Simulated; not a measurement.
# Run report: MnPt$_{3}$, band-structure calculation (part 1 of 2)

MnPt$_{3}$ (Pm-3m, 4 atoms in the cell), computed with DFT r2SCAN, scalar-relativistic, plane waves, PAW, spin-polarised.

The structure derives from an entry of the Crystallography Open Database. Figures and captions count atoms from 1; the log counts them from 0 in places.

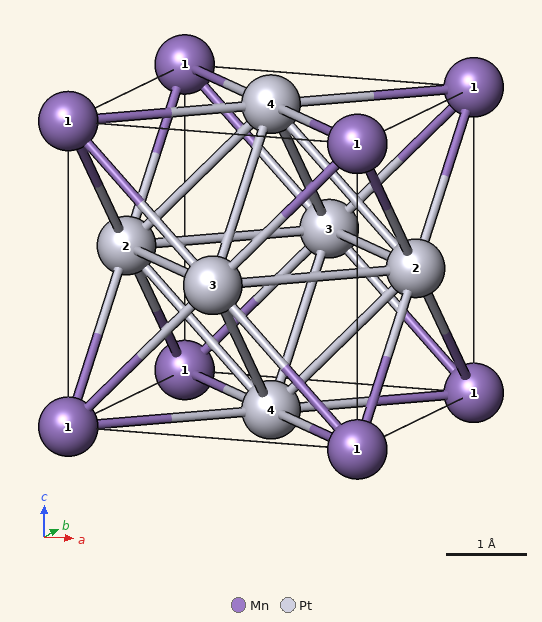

The input geometry (ball-and-stick view of the cell of the calculation, seen slightly off an axis; atoms are numbered from 1 in the order of the input). Near neighbours in the crystal (not all of them lie inside the picture): Mn has 12 Pt at 2.78 Å; Pt has 4 Mn at 2.78 Å and 8 Pt at 2.78 Å.

## Input file
```yaml
crystal:
  lattice:
    - [3.9266235736, 0.0, 0.0]
    - [0.0, 3.9266235736, 0.0]
    - [0.0, 0.0, 3.9266235736]
  atoms:
    - { symbol: Mn, position: [0.0, 0.0, 0.0], spin: 4.0 }
    - { symbol: Pt, position: [0.0, 0.5, 0.5] }
    - { symbol: Pt, position: [0.5, 0.0, 0.5] }
    - { symbol: Pt, position: [0.5, 0.5, 0.0] }
basis:
  ecutwfc: 500
kpoints:
  mp_grid: { grid: [12, 12, 12] }
  band_path:
    path:
      - [[0.0, 0.0, 0.0], [0.0, 0.5, 0.0], [0.5, 0.5, 0.0], [0.0, 0.0, 0.0], [0.5, 0.5, 0.5], [0.0, 0.5, 0.0]]
      - [[0.5, 0.5, 0.5], [0.5, 0.5, 0.0]]
    npoints: 14
hamiltonian:
  xc: r2scan
scf:
  occupations: { method: gaussian, width: 0.1 }
  n_extra_bands: 10
output:
  forces: true
  stress: true
  eigenvalues: true
  populations: true
  dos: { projected: true, de: 0.02, nscf_kmesh: { grid: [18, 18, 18] } }
  bader: true
  write_density: true
  write_potential: true
  elf: true
  volumetric_format: npy
magnetization:
  spin_polarized: true
```

Launched with:
```bash
dft run input.yaml --threads 1 --pin off --max-ram 2560MiB --backend cpu --events-out ev --progress --plain --runs-dir out
```

## What the program printed
```
scf.n_extra_bands = 10 over 35 filled bands (N_el = 69.0): the run solves 45 bands
Engine: dft, x86_64-unknown-linux-gnu
Pseudopotentials: kind: paw
Pseudopotential: Mn, paw, valence charge 15, recommended cutoff 500 eV (meta_gga), Mn.paw
Pseudopotential: Pt, paw, valence charge 18, recommended cutoff 500 eV (meta_gga), Pt.paw
Functional definition: r2SCAN
  parameter k0 = 0.174
  parameter k1 = 0.065
  parameter a1 = 4.9479
  exchange = r2scan_x(k0 = k0, k1 = k1, a1 = a1)
  correlation = r2scan_c
Crystal: 4 atoms, lattice volume = 60.542 Å³
Basis set: ecut = 500 eV, 1551 PW (Γ), exchange–correlation on 120×120×120 points (64 copies of the dense FFT grid, shifted against one another)
Bands: 45, of which v1, the nominal top of the filled ones, is band 35 counted from 1 (34 counted from 0)
Symmetry: 48 space group operations
Space group: Pm-3m (ITA 221), of the structure as read, at distance tolerance 3.9e-5 Å
Magnetic group: BNS 221.92 (UNI 1594), of the structure as read, at distance tolerance 3.9e-5 Å
k-points: 84 of 1728
Non-local potential: Mn, projectors of the file, l = 0: 3, l = 1: 2, l = 2: 3, l = 3: 1
Non-local potential: Pt, projectors of the file, l = 0: 3, l = 1: 2, l = 2: 2, l = 3: 1
PAW form: soft (Blöchl's): semilocal exchange-correlation on the pseudo side does not see the compensation charge
PAW frozen core: Mn, regenerated for the run's functional (the file was generated under x = pbe(κ = 0.804, μ = 0.2195149727645171), c = pbe(β = 0.06672455060314922))
PAW frozen core: Pt, regenerated for the run's functional (the file was generated under x = pbe(κ = 0.804, μ = 0.2195149727645171), c = pbe(β = 0.06672455060314922))
PAW one-centre angular grid: Mn, 590 points (default); XC on 160 Gauss nodes
PAW one-centre angular grid: Pt, 590 points (default); XC on 160 Gauss nodes
Initial density: superposition of atomic densities (chi_scale 0.1, normalization cell, long waves kept (reshape's long-wave potential 0.00 eV rms))
Starting moments: Σ|m| = 4 μB on 1 of 4 sites
Initial wavefunctions: pseudopotential atomic-orbital guess
Functional: x = r2scan, c = r2scan; τ floored in thin density (d = 2e-4 eV/Å³)
SCF iter   1: F=—  HF=-41518.298631 eV  |F-HF|=—  |Δ(HF+E_count)|=         —  Δρ=8.50e-2 (↑8.50e-2 ↓7.74e-2)  dr2=2.09e1  dr2_τ=1.67e-1  dr2_m=2.74e-1  M=4.382 μB ∫|m|=4.493 μB  β_m=1.00  ethr=3.10e-3  ⟨swp⟩=5.6  Hψ=24906  notcnv=0  defer=90
Mixer restart at iter 1: flushing history
preconditioner: auto → Kerker (q_TF=auto, 2.788 Å⁻¹)  [metal: Δε(μ)=0.007 eV  Ē_g=9.260 eV  σ=0.100 eV  W_gap=0.04  n_scr=26 (ndim 8)  ℏωp=29.0 eV  f_vac=0.000  D(μ)=2.02/eV (n_scr^D=18)]
spin=Collinear: Kerker preconditioning applied to the charge; magnetization (m = ρ↑ − ρ↓) channel mixes plain (no charge-response kernel on spin).
SCF iter   2: F=—  HF=-41516.936403 eV  |F-HF|=—  |Δ(HF+E_count)|=    1.36e0  Δρ=4.41e-2 (↑4.01e-2 ↓4.41e-2)  dr2=6.73e0  dr2_τ=4.58e-2  dr2_m=5.03e-3  M=4.443 μB ∫|m|=4.687 μB  β_m=1.00  ethr=3.10e-3  ⟨swp⟩=2.4  Hψ=14264  notcnv=0  defer=630  κ⁻¹=1.0e0(r=1)
SCF iter   3: F=—  HF=-41516.349097 eV  |F-HF|=—  |Δ(HF+E_count)|=   5.87e-1  Δρ=1.47e-2 (↑1.47e-2 ↓1.21e-2)  dr2=4.64e-1  dr2_τ=4.49e-3  dr2_m=5.52e-3  M=4.483 μB ∫|m|=4.879 μB  β_m=1.00  ethr=3.10e-3  ⟨swp⟩=2.6  Hψ=12794  notcnv=0  defer=634  κ⁻¹=3.8e-2(r=2)
SCF iter   4: F=—  HF=-41516.293149 eV  |F-HF|=—  |Δ(HF+E_count)|=   5.59e-2  Δρ=1.08e-2 (↑8.04e-3 ↓1.08e-2)  dr2=1.37e-1  dr2_τ=3.94e-3  dr2_m=4.27e-3  M=4.543 μB ∫|m|=4.953 μB  β_m=1.00  ethr=6.72e-4  ⟨swp⟩=2.2  Hψ=11173  notcnv=0  defer=609  κ⁻¹=5.0e-3(r=3)
SCF iter   5: F=—  HF=-41516.370299 eV  |F-HF|=—  |Δ(HF+E_count)|=         —  Δρ=5.57e-3 (↑4.10e-3 ↓5.57e-3)  dr2=3.86e-2  dr2_τ=7.59e-4  dr2_m=1.47e-3  M=4.614 μB ∫|m|=5.016 μB  β_m=1.00  ethr=1.99e-4  ⟨swp⟩=2.0  Hψ=12363  notcnv=0  defer=609
Mixer restart at iter 5: flushing history
SCF iter   6: F=—  HF=-41516.387349 eV  |F-HF|=—  |Δ(HF+E_count)|=   1.71e-2  Δρ=3.98e-3 (↑3.49e-3 ↓3.98e-3)  dr2=2.45e-2  dr2_τ=4.37e-4  dr2_m=9.73e-5  M=4.614 μB ∫|m|=5.015 μB  β_m=1.00  ethr=5.60e-5  ⟨swp⟩=1.6  Hψ=8076  notcnv=0  defer=609  κ⁻¹=1.0e0(r=1)
SCF iter   7: F=—  HF=-41516.415274 eV  |F-HF|=—  |Δ(HF+E_count)|=   2.79e-2  Δρ=1.91e-3 (↑1.68e-3 ↓1.91e-3)  dr2=6.95e-3  dr2_τ=7.99e-5  dr2_m=2.55e-5  M=4.612 μB ∫|m|=5.008 μB  β_m=1.00  ethr=3.55e-5  ⟨swp⟩=2.0  Hψ=13124  notcnv=0  defer=609  κ⁻¹=5.5e-2(r=2)
SCF iter   8: F=—  HF=-41516.420010 eV  |F-HF|=—  |Δ(HF+E_count)|=   4.74e-3  Δρ=9.70e-4 (↑7.65e-4 ↓9.70e-4)  dr2=2.08e-3  dr2_τ=1.13e-5  dr2_m=2.14e-5  M=4.608 μB ∫|m|=5.001 μB  β_m=1.00  ethr=1.01e-5  ⟨swp⟩=2.0  Hψ=12681  notcnv=0  defer=609  κ⁻¹=2.1e-2(r=3)
SCF iter   9: F=—  HF=-41516.420211 eV  |F-HF|=—  |Δ(HF+E_count)|=   2.02e-4  Δρ=4.41e-4 (↑4.11e-4 ↓4.41e-4)  dr2=3.79e-4  dr2_τ=4.65e-6  dr2_m=5.63e-7  M=4.604 μB ∫|m|=4.997 μB  β_m=1.00  ethr=3.01e-6  ⟨swp⟩=2.0  Hψ=9860  notcnv=0  defer=609  κ⁻¹=1.4e-3(r=4)
SCF iter  10: F=—  HF=-41516.420385 eV  |F-HF|=—  |Δ(HF+E_count)|=   1.74e-4  Δρ=2.73e-4 (↑2.27e-4 ↓2.73e-4)  dr2=1.15e-4  dr2_τ=1.76e-6  dr2_m=1.33e-6  M=4.603 μB ∫|m|=4.996 μB  β_m=1.00  ethr=5.49e-7  ⟨swp⟩=2.0  Hψ=12808  notcnv=0  defer=609  κ⁻¹=5.1e-4(r=5)
SCF iter  11: F=—  HF=-41516.420468 eV  |F-HF|=—  |Δ(HF+E_count)|=   8.27e-5  Δρ=1.12e-4 (↑1.12e-4 ↓8.99e-5)  dr2=2.19e-5  dr2_τ=2.55e-7  dr2_m=3.51e-7  M=4.604 μB ∫|m|=4.998 μB  β_m=1.00  ethr=1.67e-7  ⟨swp⟩=2.0  Hψ=12772  notcnv=0  defer=609  κ⁻¹=9.9e-5(r=6)
SCF iter  12: F=—  HF=-41516.420478 eV  |F-HF|=—  |Δ(HF+E_count)|=   1.06e-5  Δρ=6.53e-5 (↑6.31e-5 ↓6.53e-5)  dr2=5.80e-6  dr2_τ=1.62e-7  dr2_m=3.15e-8  M=4.605 μB ∫|m|=4.999 μB  β_m=1.00  ethr=3.18e-8  ⟨swp⟩=2.4  Hψ=11285  notcnv=0  defer=609  κ⁻¹=2.6e-5(r=7)
SCF iter  13: F=—  HF=-41516.420493 eV  |F-HF|=—  |Δ(HF+E_count)|=   1.44e-5  Δρ=5.96e-5 (↑5.96e-5 ↓4.19e-5)  dr2=3.62e-6  dr2_τ=4.32e-8  dr2_m=9.61e-8  M=4.606 μB ∫|m|=4.999 μB  β_m=1.00  ethr=8.41e-9  ⟨swp⟩=2.0  Hψ=12831  notcnv=0  defer=609  κ⁻¹=7.2e-6(r=8)
SCF iter  14: F=—  HF=-41516.420496 eV  |F-HF|=—  |Δ(HF+E_count)|=   3.21e-6  Δρ=2.40e-5 (↑2.40e-5 ↓1.93e-5)  dr2=9.70e-7  dr2_τ=7.41e-9  dr2_m=2.49e-8  M=4.606 μB ∫|m|=4.999 μB  β_m=1.00  ethr=5.24e-9  ⟨swp⟩=2.0  Hψ=10784  notcnv=0  defer=609  κ⁻¹=3.0e-6(r=8)
SCF iter  15: F=—  HF=-41516.420496 eV  |F-HF|=—  |Δ(HF+E_count)|=   1.57e-7  Δρ=9.17e-6 (↑9.17e-6 ↓8.70e-6)  dr2=1.79e-7  dr2_τ=1.30e-9  dr2_m=1.98e-9  M=4.605 μB ∫|m|=4.999 μB  β_m=1.00  ethr=1.41e-9  ⟨swp⟩=2.0  Hψ=10731  notcnv=0  defer=609  κ⁻¹=5.9e-6(r=8)
SCF iter  16: F=-41516.420496 eV  HF=-41516.420496 eV  |F-HF|=4.18e-8  |Δ(HF+E_count)|=   9.40e-8  Δρ=4.39e-6 (↑4.39e-6 ↓2.35e-6)  dr2=1.38e-8  dr2_τ=2.71e-10  dr2_m=1.88e-9  M=4.605 μB ∫|m|=4.999 μB  ethr=1.45e-10  ⟨swp⟩=12.3  Hψ=54238  notcnv=0
SCF 1 converged in 16 iterations: F = -41516.420496 eV  dr2 = 1.38e-8
  greatest PAW one-centre occupation: 1.004 electrons in one spin orbital (limit 2), on the Mn atom at site 0 (counted from 0), in its partial waves of l = 1
```

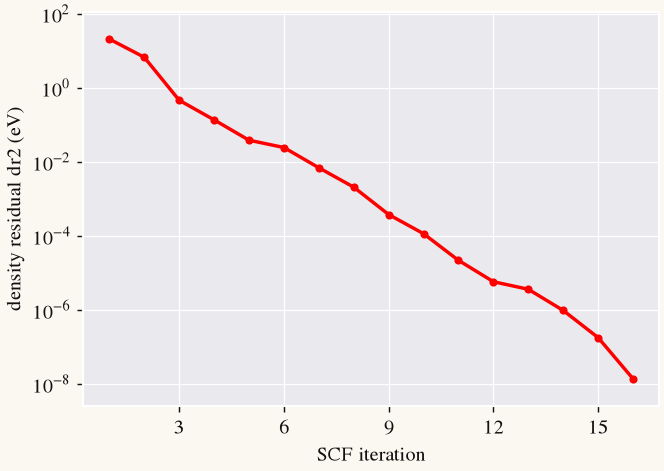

Convergence of the self-consistent field: density residual dr2 against the SCF iteration. The residual falls at every step.

```
this state was not tested for a lower state beside it, because the mixer in use, unlike msr1, does not test its closes by its own steps (another_mixer; see scf.mixing.algorithm and scf.lower_state_search)
NSCF: frozen V_eff on 86 k-points
NSCF: frozen V_eff on 220 k-points
SCF converged after 16 iterations
Magnetization: 4.6054 μB (36.8027 up, 32.1973 down)
Absolute magnetization: 5.0022 μB (∫|ρ↑−ρ↓|, with the PAW one-centre terms)
Spin contamination: 0.2793 ħ² per cell (⟨S²⟩ above its minimum at these occupations)
Per-site moments (μB) at R_I (Å): [(4.082909750590137, 1.1453236393745498), (0.19707540146164065, 1.1453236393745498), (0.19707540146164088, 1.1453236393745498), (0.1970754014616407, 1.1453236393745498)]
Free energy (F): -41516.420496 eV
Harris-Foulkes:  -41516.420496 eV  (|F-HF|=4.18e-8)
Internal energy: -41516.405231 eV  (E = F + TS)
E sigma→0 (E₀):  -41516.412864 eV
Entropy (-TS):   -0.015265 eV (-3.816 meV/atom)
Fermi energy:    20.697326 eV
--- Per-component energies (eV) ---
  E_band       = -736.736933
  E_kinetic    = 2213.818663
  E_local      = -6379.476194  (includes V_loc(G=0)·N_el)
  E_nonlocal   = 855.306491
  E_hartree    = 2443.489337
  E_xc         = -859.614010
  E_vxc        = -1173.943388  (∫ρ·V_xc dr)
  E_paw        = -29754.895852  (= ΣΔE_a)
  E_vpaw       = -1215.574370  (= ΣTr[D̂ρ^β])
  E_aug_tail   = 0.000434  (compensation charges beyond the density's cutoff)
  E_vtau       = 76.152420  (kinetic-family band-sum trace: ∫τ·v_τ [+ j·A + Jᵃ·Aᵃ] dr)
  E_ewald      = -10034.056574
  E_core_change = -0.977526  (= ΣΔE_core)
  E_smearing   = -0.015265  (= −TS)
  E_closure    = -0.000000  (closes the sum)
  Σ components = -41516.420496   (vs F -41516.420496, Δ=0.00e0)
--- Forces (eV/Å), atoms counted from 1 ---
  atom   1  Mn    -0.00000000    -0.00000000    -0.00000000
  atom   2  Pt     0.00000000     0.00000000     0.00000000
  atom   3  Pt     0.00000000    -0.00000000     0.00000000
  atom   4  Pt     0.00000000    -0.00000000     0.00000000
  max |Σ_I F_I| component: 3.02e-28 eV/Å
--- Stress (GPa, compression-positive) ---
       -2.939709       0.000000       0.000000
        0.000000      -2.939709       0.000000
        0.000000       0.000000      -2.939709
  P = ⅓ Tr σ = -2.9397 GPa (-29.397 kbar)
--- Band table (eV; the first three rows and the last of 168) ---
```

A run of the r2SCAN single point behind this (4 atoms in its input) took 3.8 min (wall time) on one thread of Arm Neoverse V1, with a peak memory of 0.92 GiB. The host was shared with other jobs. The program was a development build.
